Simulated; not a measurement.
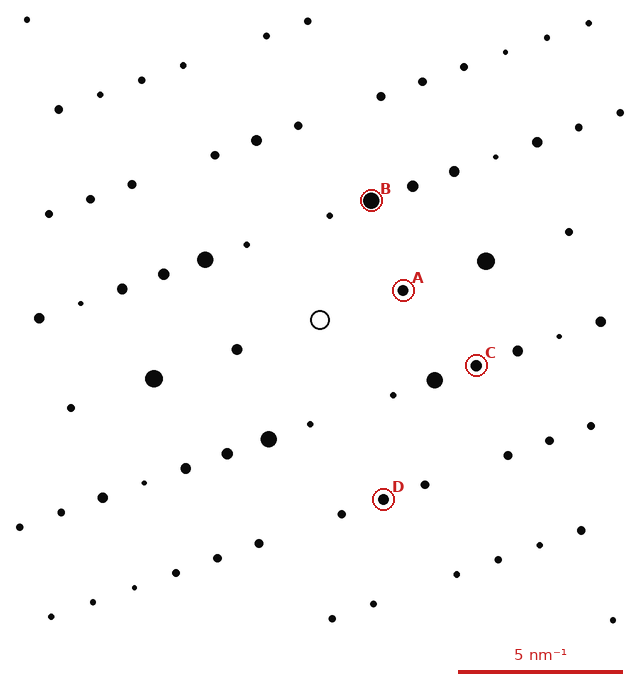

Computed electron diffraction pattern, 80 kV, single scattering only, B = 1 Å². The zone axis points towards the electron source and the pattern is seen from the source side.

MgB4, space group Pnma (No. 62), a = 5.49 Å, b = 4.40 Å, c = 7.42 Å. Structure: the end point of a relaxation with DFT PBE, scalar-relativistic, plane waves, PAW.

```cif
data_structure
_symmetry_space_group_name_H-M 'Pnma'
_symmetry_Int_Tables_number 62
_cell_length_a 5.4880
_cell_length_b 4.3961
_cell_length_c 7.4212
_cell_angle_alpha 90.000
_cell_angle_beta 90.000
_cell_angle_gamma 90.000
_cell_volume 179.04
loop_
_atom_site_label
_atom_site_type_symbol
_atom_site_symmetry_multiplicity
_atom_site_Wyckoff_symbol
_atom_site_fract_x
_atom_site_fract_y
_atom_site_fract_z
_atom_site_occupancy
Mg1 Mg 4 c 0.45474 0.75000 0.63783 1
B1 B 4 c 0.77772 0.75000 0.15350 1
B2 B 4 c 0.94699 0.75000 0.35286 1
B3 B 8 d 0.36768 0.94198 0.93688 1
```

Spot A is indexed 0 0 -2 and spot B -1 1 -2.

**Give hkl for C, D.**

C = (5/2)A − B = 1 -1 -3 (d = 2.007 Å). D = 2A − 2B = 2 -2 0 (d = 1.716 Å).

**Find the zone axis.**

The cross product of A and B is parallel to [110]; every spot obeys hu + kv + lw = 0.

**What are the spacings of A and B and the angle between them?**

d(A) = 3.711 Å, d(B) = 2.519 Å, and the angle is 47.2°.

Timing: the PBE cell relaxation behind this (20 atoms in its input) took 5.6 min (wall time) on one thread of Arm Neoverse V2, with a peak memory of 1 GiB. The command was `dft run input.yaml --threads 1 --pin off --max-ram 2560MiB --backend cpu --events-out ev --progress --plain --runs-dir out`. The host was shared, and the program was a development build.
